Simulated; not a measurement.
Ba$_{6}$Ti$_{5}$InO$_{18}$ (cell with a defect)

```
Ba In Ti O
1.0
     3.94992    0.00000   -5.67731
    -3.94992    0.00000   -5.67731
     0.00000    8.48535   -2.83866
Ba In Ti O
6 1 5 18
Direct
  0.33575 0.33137 0.66710
  0.16790 0.16575 0.33285
  0.99950 0.00008 0.00100
  0.83137 0.83575 0.66710
  0.66575 0.66790 0.33285
  0.50008 0.49950 0.00100
  0.83545 0.33545 0.66560
  0.66047 0.16047 0.33746
  0.49867 0.99867 0.99760
  0.32494 0.82494 0.66896
  0.16717 0.66717 0.32926
  0.99549 0.49549 0.00527
  0.65846 0.15846 0.84446
  0.50566 0.00566 0.49550
  0.33704 0.83704 0.16818
  0.17102 0.67102 0.83254
  0.01495 0.51495 0.48898
  0.83996 0.33996 0.16319
  0.74733 0.24733 0.48794
  0.58549 0.08549 0.16904
  0.41881 0.91881 0.83946
  0.25366 0.75366 0.50008
  0.09011 0.59011 0.16517
  0.92775 0.42775 0.84149
  0.57603 0.60320 0.66616
  0.42163 0.42220 0.32691
  0.25183 0.25261 0.00590
  0.10320 0.07603 0.66616
  0.92220 0.92163 0.32691
  0.75261 0.75183 0.00590
```

Spin-polarised.

The calculation used DFT PBEsol, scalar-relativistic, plane waves, PAW.

In a PAW calculation such maps are meaningful between the atoms, not at the nuclei.

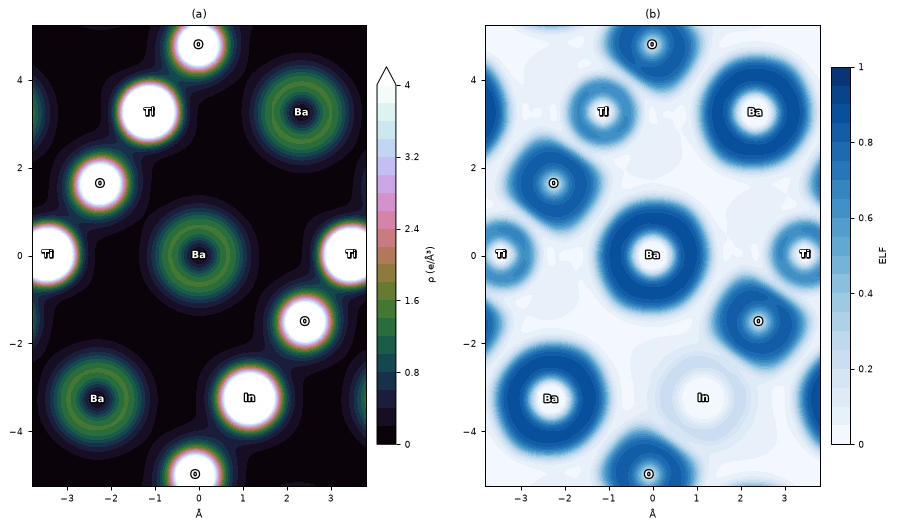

Figure 1. (a) valence electron density; (b) ELF on the (101) plane of the calculation cell.

> What does the map show?

The plane passes through Ba, In, Ti and O nuclei. Ti–O (1.86 Å): ρ is about 0.91 e/Å³ halfway; the ELF peaks at about 0.80 in the valence shell of O, 0.6 Å from its nucleus, and drops to about 0.20 between the two atoms; no shared electron pair shows on this line. Ba–O (2.78 Å): ρ at the midpoint is about 0.22 e/Å³; the ELF is about 0.15 at the midpoint; no shared electron pair shows on this line. Ti–O (1.90 Å): ρ is about 0.83 e/Å³ halfway; the ELF peaks at about 0.80 in the valence shell of O, 0.6 Å from its nucleus, and is about 0.20 at the midpoint (no shared electron pair shows on this line). Ti–O (1.98 Å): the density is about 0.67 e/Å³ at the midpoint; the ELF peaks at about 0.80 in the valence shell of O, 0.6 Å from its nucleus, and is about 0.20 at the midpoint (no localised pair shows between them). Ti–O (2.01 Å): the density is about 0.62 e/Å³ at the midpoint; the ELF peaks at about 0.80 in the valence shell of O, 0.6 Å from its nucleus, and is about 0.20 at the midpoint; no shared electron pair shows on this line. Between the atoms the lowest density in this plane is 0.04 e/Å³. The features right at Ba and Ti lie inside the PAW spheres, where the map follows smoothed inner orbitals and isn't to be read closely.

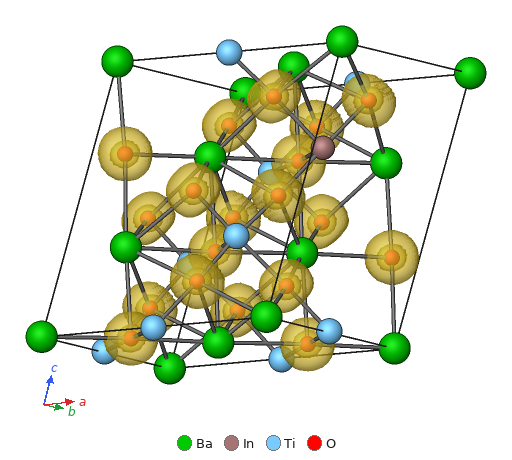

Figure 2. Isosurface of the ELF at 0.75 (yellow), seen at an oblique angle. Core shells and regions of very low density are left out. Sticks mark near contacts.

> Describe the localisation domains.

The surface consists of 18 regions wrapped around O (the valence shell of each), counted in one cell of 30 atoms. Any copies at cell faces, edges or corners count once.


 In–O (2.08 Å): the ELF peaks at about 0.80 in the valence shell of O, 0.6 Å from its nucleus, and is about 0.15 at the midpoint (no localised pair shows between them).

> Metal or insulator at this level of theory?

It has no gap at the Fermi level at this level of theory.

Cost: the PBEsol relaxation behind this (30 atoms in its input) took 1.9 min of wall time on 8 threads of Arm Neoverse V1, with a peak memory of 1.9 GiB. Command: `dft run input.yaml --threads 8 --pin off --max-ram 16384MiB --backend cpu --events-out ev --progress --plain --runs-dir out`. The host was shared, and the program was a development build.
